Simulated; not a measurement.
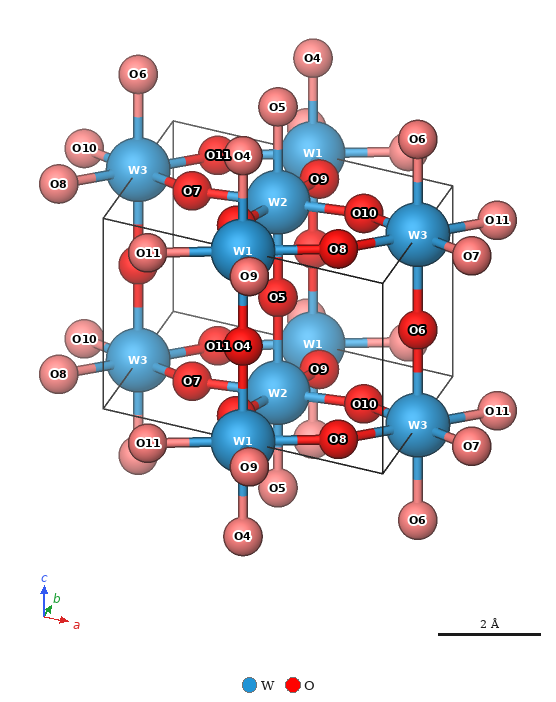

*The input geometry (ball-and-stick view of the cell of the calculation, seen slightly off an axis; neighbours outside the cell are drawn fainter; atoms are numbered from 1 in the order of the input).*

Near neighbours in the crystal (not all of them lie inside the picture): W has 6 O at 1.89 to 1.95 Å; O has 2 W at 1.89 to 1.95 Å.

## Geometry relaxation, with input and output: WO3 (part 1 of 3)

- system: WO3 (P6/mmm, 12 atoms in the cell)
- method: DFT PBEsol, scalar-relativistic, plane waves, PAW, PAW set soft_1, no spin polarisation

The structure derives from an entry of the Crystallography Open Database. Figures and captions count atoms from 1; the log counts them from 0 in places.

### Input file
```yaml
crystal:
  lattice:
    - [7.2979985291, 0.0, 0.0]
    - [-3.6489992646, 6.320252123, 0.0]
    - [0.0, 0.0, 3.899]
  atoms:
    - { symbol: W, position: [0.5, 0.0, 0.0] }
    - { symbol: W, position: [0.5, 0.5, 0.0] }
    - { symbol: W, position: [0.0, 0.5, 0.0] }
    - { symbol: O, position: [0.5, 0.0, 0.5] }
    - { symbol: O, position: [0.5, 0.5, 0.5] }
    - { symbol: O, position: [0.0, 0.5, 0.5] }
    - { symbol: O, position: [0.212, 0.424, 0.0] }
    - { symbol: O, position: [0.788, 0.212, 0.0] }
    - { symbol: O, position: [0.576, 0.788, 0.0] }
    - { symbol: O, position: [0.788, 0.576, 0.0] }
    - { symbol: O, position: [0.212, 0.788, 0.0] }
    - { symbol: O, position: [0.424, 0.212, 0.0] }
basis:
  ecutwfc: 420
kpoints:
  mp_grid: { grid: [6, 6, 10] }
hamiltonian:
  xc: pbesol
  pseudopotentials: { kind: paw, paw: { folder: soft_1 } }
scf:
  occupations: { method: gaussian, width: 0.02 }
output:
  forces: true
  stress: true
  eigenvalues: true
  write_density: true
  write_potential: true
  elf: true
  volumetric_format: npy
relax:
  adjacent_minimum: "off"
  f_tol: 0.005
  max_steps: 80
  cell: { stress_tol: 0.05 }
```

Machine: 4 threads of Arm Neoverse N1, 98 GiB of memory available, shared host.

Launch command:
```bash
dft run input.yaml --threads 4 --pin off --max-ram 8192MiB --backend cpu --events-out ev --progress --plain --runs-dir out
```

### The program's output
```
Warning: [file] the record states the generating functional pbe (its physics header spells it `PBE`), which answers neither for hamiltonian.xc's functional nor for the pbesol family's — results may be inconsistent (PPs are generated against a specific XC)
Warning: [file] the record states the generating functional pbe (its physics header spells it `PBE`), which answers neither for hamiltonian.xc's functional nor for the pbesol family's — results may be inconsistent (PPs are generated against a specific XC)
Engine: dft, aarch64-unknown-linux-gnu
Pseudopotentials: kind: paw
Pseudopotential: W, paw, valence charge 14, recommended cutoff 420 eV (normal), [file]
Pseudopotential: O, paw, valence charge 6, recommended cutoff 420 eV (normal), [file]
Functional definition: PBEsol
  exchange = pbesol_x
  correlation = pbesol_c
Crystal: 12 atoms, lattice volume = 179.842 Å³
Basis set: ecut = 420 eV, 3493 PW (Γ), exchange–correlation on 100×100×54 points (8 copies of the dense FFT grid, shifted against one another)
Bands: 60, of which v1, the nominal top of the filled ones, is band 48 counted from 1 (47 counted from 0)
Symmetry: 24 space group operations
Space group: P6/mmm (ITA 191), of the structure as read, at distance tolerance 5.6e-5 Å
k-points: 42 of 360
Non-local potential: W, projectors of the file, l = 0: 3, l = 1: 2, l = 2: 2, l = 3: 1
Non-local potential: O, projectors of the file, l = 0: 2, l = 1: 2, l = 2: 1
PAW form: soft (Blöchl's): semilocal exchange-correlation on the pseudo side does not see the compensation charge
PAW frozen core: W, regenerated for the run's functional, and the local potential with it (the file was generated under x = pbe(κ = 0.804, μ = 0.2195149727645171), c = pbe(β = 0.06672455060314922))
PAW frozen core: O, regenerated for the run's functional, and the local potential with it (the file was generated under x = pbe(κ = 0.804, μ = 0.2195149727645171), c = pbe(β = 0.06672455060314922))
PAW one-centre angular grid: W, 590 points (default); XC on 64 Gauss nodes
PAW one-centre angular grid: O, 110 points (default); XC on 64 Gauss nodes
Initial density: superposition of atomic densities (chi_scale 0.1, normalization cell, long waves kept (reshape's long-wave potential 0.06 eV rms))
Initial wavefunctions: pseudopotential atomic-orbital guess
Functional: x = pbesol(κ = 0.804, μ = 0.12345679012345678), c = pbesol(β = 0.046)
SCF iter   1: F=—  HF=-35828.049324 eV  |F-HF|=—  |Δ(HF+E_count)|=         —  Δρ=1.13e-1  dr2=2.29e1  ethr=3.10e-3  ⟨swp⟩=5.6  Hψ=8764  notcnv=0  defer=38
preconditioner: auto → Resta (q_TF=auto, 2.457 Å⁻¹)  ε∞=4.6  [insulator: Δε(μ)=2.510 eV  Ē_g=12.393 eV  σ=0.020 eV  W_gap=1.00  n_scr=44 (ndim 8)  ℏωp=23.5 eV  f_vac=0.191  D(μ)=0.00/eV (n_scr^D=0)  ε∞_Penn≈4.6]
SCF iter   2: F=—  HF=-35823.773435 eV  |F-HF|=—  |Δ(HF+E_count)|=    4.28e0  Δρ=5.30e-2  dr2=3.08e0  ethr=3.10e-3  ⟨swp⟩=3.0  Hψ=5136  notcnv=0  defer=138
preconditioner: auto → LDOS  [metal: Δε(μ)=0.015 eV  Ē_g=10.967 eV  σ=0.020 eV  W_gap=0.41  n_scr=44 (ndim 8)  ℏωp=23.5 eV  f_vac=0.208  D(μ)=3.03/eV (n_scr^D=14)  β→1.0]
SCF iter   3: F=—  HF=-35823.221820 eV  |F-HF|=—  |Δ(HF+E_count)|=   5.52e-1  Δρ=1.14e-2  dr2=2.11e-1  ethr=3.10e-3  ⟨swp⟩=2.3  Hψ=4177  notcnv=0  defer=130
SCF iter   4: F=—  HF=-35823.210830 eV  |F-HF|=—  |Δ(HF+E_count)|=   1.10e-2  Δρ=3.04e-3  dr2=3.40e-2  ethr=2.20e-4  ⟨swp⟩=2.0  Hψ=4142  notcnv=0  defer=130
SCF iter   5: F=—  HF=-35823.200391 eV  |F-HF|=—  |Δ(HF+E_count)|=   1.04e-2  Δρ=7.20e-4  dr2=1.55e-3  ethr=3.55e-5  ⟨swp⟩=2.0  Hψ=3895  notcnv=0  defer=130
SCF iter   6: F=—  HF=-35823.200204 eV  |F-HF|=—  |Δ(HF+E_count)|=   1.87e-4  Δρ=4.44e-4  dr2=3.33e-4  ethr=1.62e-6  ⟨swp⟩=2.1  Hψ=4162  notcnv=0  defer=130
SCF iter   7: F=—  HF=-35823.200142 eV  |F-HF|=—  |Δ(HF+E_count)|=   6.21e-5  Δρ=9.37e-5  dr2=2.16e-5  ethr=3.47e-7  ⟨swp⟩=2.1  Hψ=3385  notcnv=0  defer=130
SCF iter   8: F=—  HF=-35823.199759 eV  |F-HF|=—  |Δ(HF+E_count)|=   3.84e-4  Δρ=3.47e-5  dr2=2.92e-6  ethr=2.25e-8  ⟨swp⟩=2.0  Hψ=4037  notcnv=0  defer=130
SCF iter   9: F=—  HF=-35823.199758 eV  |F-HF|=—  |Δ(HF+E_count)|=   6.56e-7  Δρ=9.82e-6  dr2=2.48e-7  ethr=3.04e-9  ⟨swp⟩=2.5  Hψ=3799  notcnv=0  defer=130
SCF iter  10: F=-35823.199758 eV  HF=-35823.199758 eV  |F-HF|=6.48e-10  |Δ(HF+E_count)|=   6.12e-8  Δρ=9.33e-7  dr2=1.43e-9  ethr=1.04e-10  ⟨swp⟩=16.2  Hψ=17091  notcnv=0
SCF 1 converged in 10 iterations: F = -35823.199758 eV  dr2 = 1.43e-9
  greatest PAW one-centre occupation: 1.000 electrons in one spin orbital (limit 2), on the W atom at site 1 (counted from 0), in its partial waves of l = 0
relax step   1: F+E_penalty+E_count = -35823.19975803 eV  Δ(F+E_penalty+E_count) = +0.000e0 eV  max|allowed force component| = 1.286e-1 eV/Å  Δτ_max = 0.0000 Å  P = -1.379 GPa  Ω = 179.842 Å³  (10 SCF iters, dr2 threshold 1.00e-7 eV, accepted)
Crystal: 12 atoms, lattice volume = 179.578 Å³
Basis set: ecut = 420 eV, 3517 PW (Γ), exchange–correlation on 100×100×54 points (8 copies of the dense FFT grid, shifted against one another)
Initial density: handed on by an earlier stage of this run
Initial wavefunctions: those handed on with the density
iter 1 solved again at ethr=6.00e-5 eV; its pass at ethr=3.10e-3 eV (dr2=5.76e-2 eV) is discarded
SCF iter   1: F=—  HF=-35823.485175 eV  |F-HF|=—  |Δ(HF+E_count)|=         —  Δρ=7.38e-3  dr2=5.94e-2  ethr=6.00e-5  ⟨swp⟩=3.8  Hψ=11828  notcnv=0
preconditioner: auto → Resta (q_TF=auto, 2.458 Å⁻¹)  ε∞=5.3  [insulator: Δε(μ)=0.651 eV  Ē_g=11.315 eV  σ=0.020 eV  W_gap=1.00  n_scr=44 (ndim 8)  ℏωp=23.5 eV  f_vac=0.259  D(μ)=0.00/eV (n_scr^D=0)  ε∞_Penn≈5.3  vacuum switching on, ρ_ref=9.3e-3 e/Å³]
SCF iter   2: F=—  HF=-35823.474236 eV  |F-HF|=—  |Δ(HF+E_count)|=   1.09e-2  Δρ=3.23e-3  dr2=1.50e-2  ethr=6.00e-5  ⟨swp⟩=2.6  Hψ=4427  notcnv=0
SCF iter   3: F=—  HF=-35823.471658 eV  |F-HF|=—  |Δ(HF+E_count)|=   2.58e-3  Δρ=1.73e-3  dr2=3.80e-3  ethr=1.56e-5  ⟨swp⟩=2.0  Hψ=3827  notcnv=0
SCF iter   4: F=—  HF=-35823.471180 eV  |F-HF|=—  |Δ(HF+E_count)|=   4.78e-4  Δρ=3.20e-4  dr2=1.57e-4  ethr=3.96e-6  ⟨swp⟩=2.0  Hψ=4189  notcnv=0
SCF iter   5: F=—  HF=-35823.470934 eV  |F-HF|=—  |Δ(HF+E_count)|=   2.46e-4  Δρ=1.14e-4  dr2=2.54e-5  ethr=1.64e-7  ⟨swp⟩=2.0  Hψ=3927  notcnv=0
SCF iter   6: F=—  HF=-35823.470937 eV  |F-HF|=—  |Δ(HF+E_count)|=   2.69e-6  Δρ=6.88e-5  dr2=8.51e-6  ethr=2.65e-8  ⟨swp⟩=2.0  Hψ=3918  notcnv=0
SCF iter   7: F=—  HF=-35823.470938 eV  |F-HF|=—  |Δ(HF+E_count)|=   8.42e-7  Δρ=2.48e-5  dr2=1.31e-6  ethr=8.87e-9  ⟨swp⟩=2.3  Hψ=3397  notcnv=0
SCF iter   8: F=-35823.470938 eV  HF=-35823.470938 eV  |F-HF|=1.45e-8  |Δ(HF+E_count)|=   5.47e-7  Δρ=4.79e-6  dr2=6.64e-8  ethr=1.25e-9  ⟨swp⟩=11.0  Hψ=17431  notcnv=0
the search or the solves at the SCF's close seem to have found levels that the self-consistency loop had missed (the run counts 1). By its estimate they hold under 1e-12 electrons; where the run keeps them, the occupations were computed again with them
SCF 2 converged in 8 iterations: F = -35823.470938 eV  dr2 = 6.64e-8
  greatest PAW one-centre occupation: 1.000 electrons in one spin orbital (limit 2), on the W atom at site 2 (counted from 0), in its partial waves of l = 0
relax step   2: F+E_penalty+E_count = -35823.47093813 eV  Δ(F+E_penalty+E_count) = -2.712e-1 eV  max|allowed force component| = 5.372e-2 eV/Å  Δτ_max = 0.0345 Å  P = +0.265 GPa  Ω = 179.578 Å³  energy of the carried Pulay correction = +6.294e-4 eV  (8 SCF iters, dr2 threshold 1.20e-6 eV, accepted)
Crystal: 12 atoms, lattice volume = 179.711 Å³
Basis set: ecut = 420 eV, 3541 PW (Γ), exchange–correlation on 100×100×54 points (8 copies of the dense FFT grid, shifted against one another)
iter 1 solved again at ethr=3.14e-7 eV; its pass at ethr=3.10e-3 eV (dr2=3.01e-4 eV) is discarded
SCF iter   1: F=—  HF=-35823.472239 eV  |F-HF|=—  |Δ(HF+E_count)|=         —  Δρ=5.08e-4  dr2=3.09e-4  ethr=3.14e-7  ⟨swp⟩=3.7  Hψ=9921  notcnv=0
preconditioner: auto → Resta (q_TF=auto, 2.458 Å⁻¹)  ε∞=5.3  [insulator: Δε(μ)=0.624 eV  Ē_g=11.303 eV  σ=0.020 eV  W_gap=1.00  n_scr=44 (ndim 8)  ℏωp=23.5 eV  f_vac=0.258  D(μ)=0.00/eV (n_scr^D=0)  ε∞_Penn≈5.3  vacuum switching on, ρ_ref=9.3e-3 e/Å³]
SCF iter   2: F=—  HF=-35823.471753 eV  |F-HF|=—  |Δ(HF+E_count)|=   4.86e-4  Δρ=2.04e-4  dr2=8.28e-5  ethr=3.14e-7  ⟨swp⟩=2.0  Hψ=3930  notcnv=0
SCF iter   3: F=—  HF=-35823.471735 eV  |F-HF|=—  |Δ(HF+E_count)|=   1.84e-5  Δρ=1.09e-4  dr2=2.03e-5  ethr=8.62e-8  ⟨swp⟩=2.0  Hψ=3563  notcnv=0
SCF iter   4: F=—  HF=-35823.471730 eV  |F-HF|=—  |Δ(HF+E_count)|=   4.96e-6  Δρ=2.16e-5  dr2=1.33e-6  ethr=2.11e-8  ⟨swp⟩=2.0  Hψ=3695  notcnv=0
SCF iter   5: F=-35823.471730 eV  HF=-35823.471730 eV  |F-HF|=2.42e-8  |Δ(HF+E_count)|=   2.44e-7  Δρ=6.01e-6  dr2=1.02e-7  ethr=9.75e-10  ⟨swp⟩=13.1  Hψ=18899  notcnv=0
SCF 3 converged in 5 iterations: F = -35823.471730 eV  dr2 = 1.02e-7
relax step   3: F+E_penalty+E_count = -35823.47173000 eV  Δ(F+E_penalty+E_count) = -7.919e-4 eV  max|allowed force component| = 4.091e-3 eV/Å  Δτ_max = 0.0027 Å  P = -0.046 GPa  Ω = 179.711 Å³  energy of the carried Pulay correction = +3.124e-4 eV  (5 SCF iters, dr2 threshold 9.36e-7 eV, accepted)
Crystal: 12 atoms, lattice volume = 179.674 Å³
iter 1 solved again at ethr=5.43e-9 eV; its pass at ethr=3.10e-3 eV (dr2=5.21e-6 eV) is discarded
SCF iter   1: F=—  HF=-35823.472239 eV  |F-HF|=—  |Δ(HF+E_count)|=         —  Δρ=5.92e-5  dr2=4.33e-6  ethr=5.43e-9  ⟨swp⟩=2.0  Hψ=8985  notcnv=0
preconditioner: auto → Resta (q_TF=auto, 2.458 Å⁻¹)  ε∞=5.3  [insulator: Δε(μ)=0.626 eV  Ē_g=11.305 eV  σ=0.020 eV  W_gap=1.00  n_scr=44 (ndim 8)  ℏωp=23.5 eV  f_vac=0.258  D(μ)=0.00/eV (n_scr^D=0)  ε∞_Penn≈5.3  vacuum switching on, ρ_ref=9.3e-3 e/Å³]
SCF iter   2: F=—  HF=-35823.471828 eV  |F-HF|=—  |Δ(HF+E_count)|=   4.10e-4  Δρ=2.28e-5  dr2=9.86e-7  ethr=4.52e-9  ⟨swp⟩=2.0  Hψ=4304  notcnv=0
SCF iter   3: F=—  HF=-35823.471828 eV  |F-HF|=—  |Δ(HF+E_count)|=   1.72e-7  Δρ=1.12e-5  dr2=1.88e-7  ethr=1.03e-9  ⟨swp⟩=2.0  Hψ=2773  notcnv=0
SCF iter   4: F=—  HF=-35823.471828 eV  |F-HF|=—  |Δ(HF+E_count)|=   2.89e-8  Δρ=4.12e-6  dr2=3.20e-8  ethr=1.96e-10  ⟨swp⟩=2.7  Hψ=4086  notcnv=0
SCF iter   5: F=-35823.471828 eV  HF=-35823.471828 eV  |F-HF|=2.60e-9  |Δ(HF+E_count)|=  3.64e-11  Δρ=1.71e-6  dr2=5.73e-9  ethr=1.30e-11  ⟨swp⟩=9.3  Hψ=15500  notcnv=0
SCF 4 converged in 5 iterations: F = -35823.471828 eV  dr2 = 5.73e-9
relax step   4: F+E_penalty+E_count = -35823.47182817 eV  Δ(F+E_penalty+E_count) = -9.817e-5 eV  max|allowed force component| = 2.447e-5 eV/Å  Δτ_max = 0.0001 Å  P = +0.006 GPa  Ω = 179.674 Å³  energy of the carried Pulay correction = +4.014e-4 eV  (5 SCF iters, dr2 threshold 1.24e-8 eV, accepted)
Initial wavefunctions: pseudopotential atomic-orbital guess (no wavefunctions were taken with the density)
iter 1 solved again at ethr=9.69e-8 eV; its pass at ethr=3.10e-3 eV (dr2=9.30e-5 eV) is discarded
```

Timing: the PBEsol cell relaxation behind this (12 atoms in its input) took 1.9 min on 4 threads of Arm Neoverse N1. The machine was shared, and the program was a development build.
